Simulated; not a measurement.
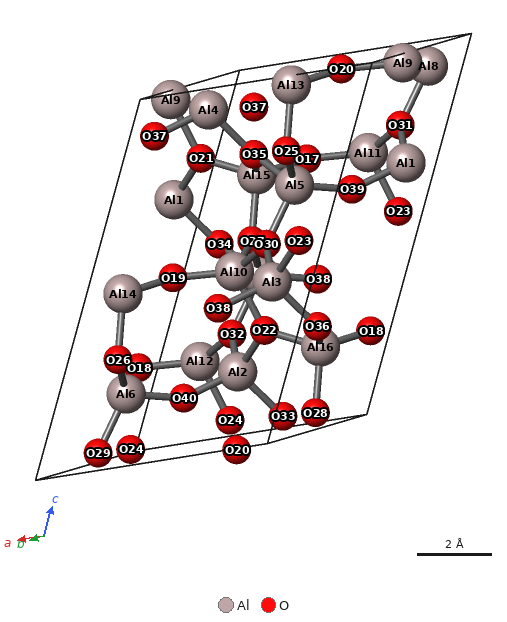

**Figure 1.** The input geometry (ball-and-stick view of the cell of the calculation, seen at an oblique angle; atoms are numbered from 1 in the order of the input).

# Al₂O₃: single-point calculation (part 1 of 2)

- system: Al₂O₃ (Cmc2₁, 40 atoms in the cell)
- method: DFT PBE, scalar-relativistic, plane waves, PAW, no spin polarisation

The structure derives from a Materials Project entry. Figures and captions count atoms from 1; the log counts them from 0 in places.

## Output
```
Warning: the atoms were moved onto the symmetric positions of the space group found under crystal.symmetry.tolerance 1.0e-5 (fractional; no operation is sought that the atoms, as they stand in a round, miss by more than twice it, and no atom is moved by as much as it), and the run uses the moved positions. Before a round's move an operation carried an atom to 1.26e-5 Å from where it should land, the largest such distance. Atom 0 (counting from 0) moved farthest, by 4.84e-6 Å; the longest move in fractions of the cell, of whichever atom, is 0.07 of the tolerance, in 1 round. To run the atoms as typed, lower crystal.symmetry.tolerance until the operations that they miss are no longer found, or set crystal.symmetry.detect: false (a key that needs symmetry detection or time reversal refuses this as the deck is read). The positions used, in the order of the run's atom list: position: [0.9845475, 0.3659604999999999, 0.686816]; position: [0.48454749999999996, 0.3659604999999999, 0.186816]; position: [0.2345475, 0.8659604999999999, 0.436816]; position: [0.7345475, 0.8659604999999999, 0.936816]; position: [0.32085549999999996, 0.7022685, 0.686816]; position: [0.8208555, 0.7022685, 0.186816]; position: [0.5708555, 0.20226850000000002, 0.436816]; position: [0.07085549999999995, 0.20226850000000002, 0.936816]; position: [0.020030499999999944, 0.6159595, 0.972298]; position: [0.5200305, 0.6159595, 0.472298]; position: [0.27003049999999995, 0.11595949999999994, 0.722298]; position: [0.7700305, 0.11595949999999994, 0.222298]; position: [0.3563385, 0.9522674999999999, 0.972298]; position: [0.8563385, 0.9522674999999999, 0.472298]; position: [0.6063385, 0.4522675, 0.722298]; position: [0.1063385, 0.4522675, 0.222298]; position: [0.48183849999999995, 0.2554245, 0.737263]; position: [0.9818385, 0.2554245, 0.237263]; position: [0.7318385, 0.7554244999999999, 0.487263]; position: [0.23183849999999995, 0.7554244999999999, 0.987263]; position: [0.865742, 0.485125, 0.793094]; position: [0.36574199999999996, 0.485125, 0.293094]; position: [0.115742, 0.985125, 0.543094]; position: [0.615742, 0.985125, 0.043094]; position: [0.30796899999999994, 0.927352, 0.793094]; position: [0.8079689999999999, 0.927352, 0.293094]; position: [0.5579689999999999, 0.42735199999999995, 0.543094]; position: [0.05796899999999994, 0.42735199999999995, 0.043094]; position: [0.8607925, 0.7351255, 0.038145]; position: [0.36079249999999996, 0.7351255, 0.538145]; position: [0.11079249999999999, 0.23512549999999996, 0.788145]; position: [0.6107925, 0.23512549999999996, 0.288145]; position: [0.30301949999999994, 0.17735249999999997, 0.038145]; position: [0.8030195, 0.17735249999999997, 0.538145]; position: [0.5530195, 0.6773524999999999, 0.788145]; position: [0.05301949999999994, 0.6773524999999999, 0.288145]; position: [0.887737, 0.005424000000000029, 0.893161]; position: [0.387737, 0.005424000000000029, 0.393161]; position: [0.13773699999999997, 0.505424, 0.643161]; position: [0.637737, 0.505424, 0.143161]; The lattice was moved too: crystal.lattice keeps the space group found at crystal.symmetry.tolerance 1.0e-5 only nearly: the operation that it misses by the most changes a squared length by the fraction 2.08e-7. The run uses the lattice that is a stretch of the typed one, with no rotation, onto the one that keeps every operation to a double's rounding (on a very oblique basis the stretch itself rounds by more); the deck's lattice vector that moved farthest moved by 3.55e-7 Å. To run the lattice as typed, set crystal.symmetry.tolerance under 2.08e-7, the least fraction by which an operation that the lattice misses changes a squared length (the same key also sets how far an atom may lie from its image, so lowering it can lose operations that the atoms keep only within it), or set crystal.symmetry.detect: false, as for the atoms. crystal.lattice made exact, in Å and degrees: [[4.835558249999994, 2.7521692196249266, 4.924533122741549], [4.8355587499999935, -2.7521687803751074, -4.924532877258471], [-4.8355587499999935, 8.256505780375107, -4.924533122741529]]. Pasted over the deck's crystal.lattice, beside positions in fractional coordinates, it runs the same cell (given as lengths and angles, that cell in the form's own orientation, a rigid turn of the misfit's size from the one run here, for which a checkpoint.post_process_only pass over this run's state can be refused: where this run relaxes nothing, give such a pass this deck's own crystal.lattice, as typed; behind a relaxation, as crystal.lattice, the state's own cell, identity.cell in its checkpoint.json), and a matrix so pasted ends this notice, except on a very skew basis of the lattice, where the rounding of the pasted numbers themselves can read as a misfit: the cell is then moved again, and that move is told again. The lattice as run is in this notice's lattice.as_run_ang field (Run.prep()["deck_notices"] in Python, the deck_notice line of an events file, deck_notices of dft run --dry-run=json, or deck_notices in record.json in the deck's checkpoint.write directory).
Engine: dft, aarch64-unknown-linux-gnu
Pseudopotentials: kind: paw
Pseudopotential: Al, paw, valence charge 3, recommended cutoff 420 eV (normal), Al.paw
Pseudopotential: O, paw, valence charge 6, recommended cutoff 420 eV (normal), O.paw
Functional definition: PBE
  parameter kappa = 0.804
  parameter beta = 0.06672455060314922
  exchange = pbe_x(kappa = kappa, mu = beta*pi^2/3)
  correlation = pbe_c(beta = beta)
Crystal: 40 atoms, lattice volume = 524.296 Å³
Basis set: ecut = 420 eV, 10237 PW (Γ), exchange–correlation on 100×100×144 points (8 copies of the dense FFT grid, shifted against one another)
Bands: 136, of which v1, the nominal top of the filled ones, is band 96 counted from 1 (95 counted from 0)
Symmetry: 8 space group operations
Space group: Cmc21 (ITA 36), of the structure as read, at distance tolerance 8.1e-5 Å
k-points: 6 of 8
Non-local potential: Al, projectors of the file, l = 0: 2, l = 1: 2, l = 2: 1
Non-local potential: O, projectors of the file, l = 0: 2, l = 1: 2, l = 2: 1
PAW form: soft (Blöchl's): semilocal exchange-correlation on the pseudo side does not see the compensation charge
PAW one-centre angular grid: Al, 110 points (default); XC on 64 Gauss nodes
PAW one-centre angular grid: O, 110 points (default); XC on 64 Gauss nodes
Initial density: superposition of atomic densities (neutral atoms: chi_scale 0, normalization atom), corrected by the library's trained network
Initial wavefunctions: pseudopotential atomic-orbital guess
Functional: x = pbe(κ = 0.804, μ = 0.2195149727645171), c = pbe(β = 0.06672455060314922)
SCF iter   1: F=—  HF=-22276.408183 eV  |F-HF|=—  |Δ(HF+E_count)|=         —  Δρ=1.42e-3  dr2=6.73e-3  ethr=1.77e-3  ⟨swp⟩=6.0  Hψ=3644  notcnv=0  defer=89
preconditioner: auto → Resta (q_TF=auto, 2.308 Å⁻¹)  ε∞=3.1  [insulator: Δε(μ)=4.375 eV  Ē_g=15.573 eV  σ=0.050 eV  W_gap=1.00  n_scr=110 (ndim 8)  ℏωp=22.5 eV  f_vac=0.124  D(μ)=0.00/eV (n_scr^D=0)  ε∞_Penn≈3.1]
SCF iter   2: F=—  HF=-22276.413187 eV  |F-HF|=—  |Δ(HF+E_count)|=   5.00e-3  Δρ=7.66e-4  dr2=2.33e-3  ethr=3.50e-6  ⟨swp⟩=2.8  Hψ=1824  notcnv=0  defer=157
SCF iter   3: F=—  HF=-22276.415621 eV  |F-HF|=—  |Δ(HF+E_count)|=   2.43e-3  Δρ=3.72e-4  dr2=7.05e-4  ethr=1.21e-6  ⟨swp⟩=2.2  Hψ=1022  notcnv=0  defer=19
automatic band count: iteration 3 solves 111 bands in place of 136: the levels show a gap, and the empty bands left out lie too high to hold charge; the band table lists the bands solved (type scf.n_extra_bands for more)
SCF iter   4: F=—  HF=-22276.416933 eV  |F-HF|=—  |Δ(HF+E_count)|=   1.31e-3  Δρ=1.18e-4  dr2=5.76e-5  ethr=3.67e-7  ⟨swp⟩=2.0  Hψ=1045  notcnv=0  defer=19
SCF iter   5: F=—  HF=-22276.417501 eV  |F-HF|=—  |Δ(HF+E_count)|=   5.68e-4  Δρ=5.40e-5  dr2=1.15e-5  ethr=3.00e-8  ⟨swp⟩=2.0  Hψ=1178  notcnv=0  defer=19
SCF iter   6: F=—  HF=-22276.417501 eV  |F-HF|=—  |Δ(HF+E_count)|=   3.22e-7  Δρ=2.16e-5  dr2=2.50e-6  ethr=5.97e-9  ⟨swp⟩=2.2  Hψ=1116  notcnv=0  defer=19
SCF iter   7: F=—  HF=-22276.417502 eV  |F-HF|=—  |Δ(HF+E_count)|=   5.55e-7  Δρ=5.67e-6  dr2=2.11e-7  ethr=1.30e-9  ⟨swp⟩=2.5  Hψ=1031  notcnv=0  defer=19
SCF iter   8: F=-22276.417502 eV  HF=-22276.417502 eV  |F-HF|=3.35e-9  |Δ(HF+E_count)|=   1.56e-7  Δρ=1.19e-6  dr2=8.35e-9  ethr=5.21e-11  ⟨swp⟩=10.7  Hψ=2786  notcnv=0
SCF 1 converged in 8 iterations: F = -22276.417502 eV  dr2 = 8.35e-9
  greatest PAW one-centre occupation: 0.861 electrons in one spin orbital (limit 2), on the O atom at site 39 (counted from 0), in its partial waves of l = 0
```

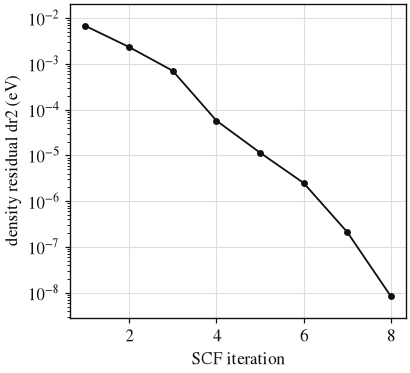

**Figure 2.** Convergence of the self-consistent field: density residual dr2 against the SCF iteration. The residual falls at every step.

```
SCF converged after 8 iterations
Free energy (F): -22276.417502 eV
Harris-Foulkes:  -22276.417502 eV  (|F-HF|=3.35e-9)
Internal energy: -22276.417502 eV  (E = F + TS)
E sigma→0 (E₀):  -22276.417502 eV
Fermi energy:    4.896804 eV
--- Per-component energies (eV) ---
  E_band       = -702.052411
  E_kinetic    = 4687.282977
  E_local      = -11827.082894  (includes V_loc(G=0)·N_el)
  E_nonlocal   = 1314.718415
  E_hartree    = 4409.822982
  E_xc         = -2432.356471
  E_vxc        = -2755.100016  (∫ρ·V_xc dr)
  E_paw        = -11295.624043  (= ΣΔE_a)
  E_vpaw       = -941.583330  (= ΣTr[D̂ρ^β])
  E_aug_tail   = 0.060775  (compensation charges beyond the density's cutoff)
  E_ewald      = -7133.239244
  E_smearing   = -0.000000  (= −TS)
  E_closure    = 0.000000  (closes the sum)
  Σ components = -22276.417502   (vs F -22276.417502, Δ=0.00e0)
--- Forces (eV/Å), atoms counted from 1 ---
  atom   1  Al     0.08128874    -0.02563341    -0.02512403
  atom   2  Al     0.08128874    -0.02563341    -0.02512403
  atom   3  Al     0.08128874    -0.02563341    -0.02512403
  atom   4  Al     0.08128874    -0.02563341    -0.02512403
  atom   5  Al    -0.08128873    -0.02563342    -0.02512403
  atom   6  Al    -0.08128873    -0.02563342    -0.02512403
  atom   7  Al    -0.08128873    -0.02563342    -0.02512403
  atom   8  Al    -0.08128873    -0.02563342    -0.02512403
  atom   9  Al     0.08100187     0.02589895    -0.02541337
  atom  10  Al     0.08100187     0.02589895    -0.02541337
  atom  11  Al     0.08100187     0.02589895    -0.02541337
  atom  12  Al     0.08100187     0.02589895    -0.02541337
  atom  13  Al    -0.08100187     0.02589895    -0.02541338
  atom  14  Al    -0.08100187     0.02589895    -0.02541338
  atom  15  Al    -0.08100187     0.02589895    -0.02541338
  atom  16  Al    -0.08100187     0.02589895    -0.02541338
  atom  17  O     -0.00000001     0.13971902     0.09985796
  atom  18  O     -0.00000001     0.13971902     0.09985796
  atom  19  O     -0.00000001     0.13971902     0.09985796
  atom  20  O     -0.00000001     0.13971902     0.09985796
  atom  21  O      0.00109422    -0.01081632    -0.02467727
  atom  22  O      0.00109422    -0.01081632    -0.02467727
  atom  23  O      0.00109422    -0.01081632    -0.02467727
  atom  24  O      0.00109422    -0.01081632    -0.02467727
  atom  25  O     -0.00109422    -0.01081632    -0.02467727
  atom  26  O     -0.00109422    -0.01081632    -0.02467727
  atom  27  O     -0.00109422    -0.01081632    -0.02467727
  atom  28  O     -0.00109422    -0.01081632    -0.02467727
  atom  29  O      0.00116443     0.01063099    -0.02454374
  atom  30  O      0.00116443     0.01063099    -0.02454374
  atom  31  O      0.00116443     0.01063099    -0.02454374
  atom  32  O      0.00116443     0.01063099    -0.02454374
  atom  33  O     -0.00116443     0.01063099    -0.02454374
  atom  34  O     -0.00116443     0.01063099    -0.02454374
  atom  35  O     -0.00116443     0.01063099    -0.02454374
  atom  36  O     -0.00116443     0.01063099    -0.02454374
  atom  37  O      0.00000000    -0.13986680     0.09965814
  atom  38  O      0.00000000    -0.13986680     0.09965814
  atom  39  O      0.00000000    -0.13986680     0.09965814
  atom  40  O      0.00000000    -0.13986680     0.09965814
  max |Σ_I F_I| component: 5.06e-5 eV/Å
--- Band table (eV; the first three rows and the last of 6) ---
```

Time and hardware: the run behind this (40 atoms in its input) needed 5.5 s on 4 threads of Arm Neoverse V2, with a peak memory of 1.7 GiB. The host was shared, and the program was a development build.
